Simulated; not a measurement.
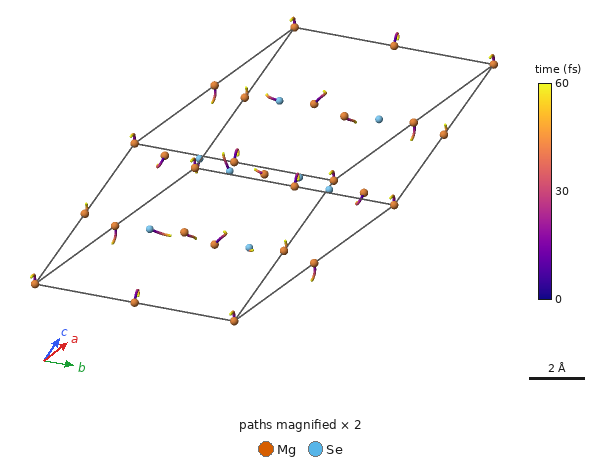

First-principles dynamics of a 16-atom cell of MgSe (built on the measured structure type), 60 fs long. Dots mark each atom's position at evenly spaced times, coloured by time; spheres stand at the starting positions. The excursions are magnified 2 times. Seen from a free direction in the reduced simulation cell.

Computed with an electronic-structure code, DFT, r2SCAN, plane waves, PAW. Run with plane-wave cutoff 500 eV; k-point mesh 2 × 2 × 2; Fermi-Dirac smearing 0.086 eV; constant energy (NVE); velocities drawn for 1000 K; time step 2 fs.

### How do the atoms move?

Root-mean-square distances from the starting positions over the second half, with the common drift of all atoms taken out: Mg 0.26 Å, Se 0.23 Å. The run lasts only 60 fs, too short to tell vibration from diffusion.

The run took 4.6 min on 4 threads of Arm Neoverse V1 (shared host), peak memory 2.2 GiB.
